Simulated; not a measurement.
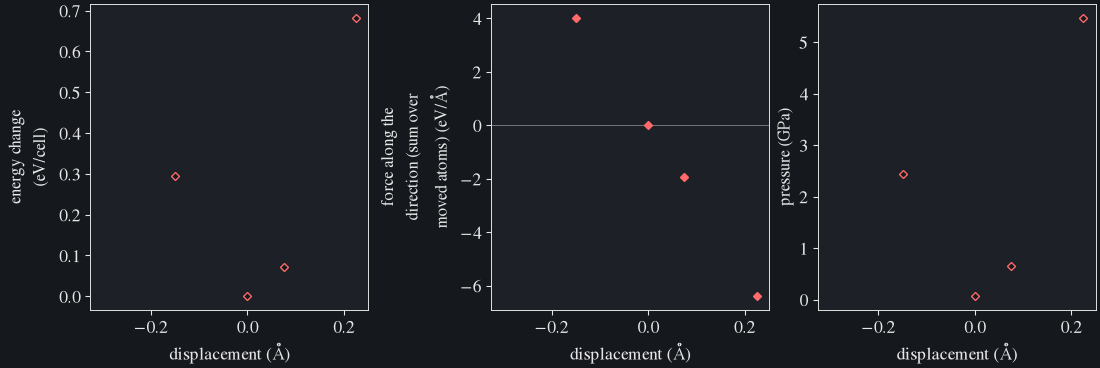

The plot gives the computed energy change, force along the direction (sum over moved atoms) and pressure against displacement for Co₂Ge, space group P6_3/mmc (No. 194).

The given structure:
```
CELL_PARAMETERS angstrom
3.94742 0.00000 0.00000
-1.97371 3.41856 0.00000
0.00000 0.00000 4.93151
ATOMIC_POSITIONS crystal
Co 0.66667 0.33333 0.25000
Co 0.00000 0.00000 0.50000
Co 0.00000 0.00000 0.00000
Co 0.33333 0.66667 0.75000
Ge 0.33333 0.66667 0.25000
Ge 0.66667 0.33333 0.75000
```

Calculation: all atoms of one element of a crystal moved along a line, all else fixed, by plane-wave density functional theory with PAW datasets, free energies less that of the undisturbed cell, pressure positive in compression; scalar-relativistic. Level: PBEsol, no spin polarisation.

wave cutoff 420 eV; k mesh 12×12×10; occupations Gaussian; smearing width 0.15 eV; k shift (0, 0, 0) (mesh steps); start relaxed; moved element Co; direction (0, 1, 0) (Cartesian unit vector).

The point at displacement −0.300 Å is left out of the plot. What does the calculation give there?

```
displacement (Å)  energy change (eV/cell)  force along the direction (sum over moved atoms) (eV/Å)  pressure (GPa)
          -0.300                     1.27                                                      9.2           9.865
```

Caveats: no spin polarisation, a magnetic state may lie lower.

Cost: 5 of the runs behind this (PBEsol single point; inputs of 6 atoms) took 11 to 57 s of wall time each (median 42 s), on one thread of Intel Xeon 6975P-C (Granite Rapids). Launch command: `dft run input.yaml --threads 1 --pin off --max-ram 2560MiB --backend cpu --events-out ev --progress --plain --runs-dir out`. The hosts were shared, and the program was a development build.
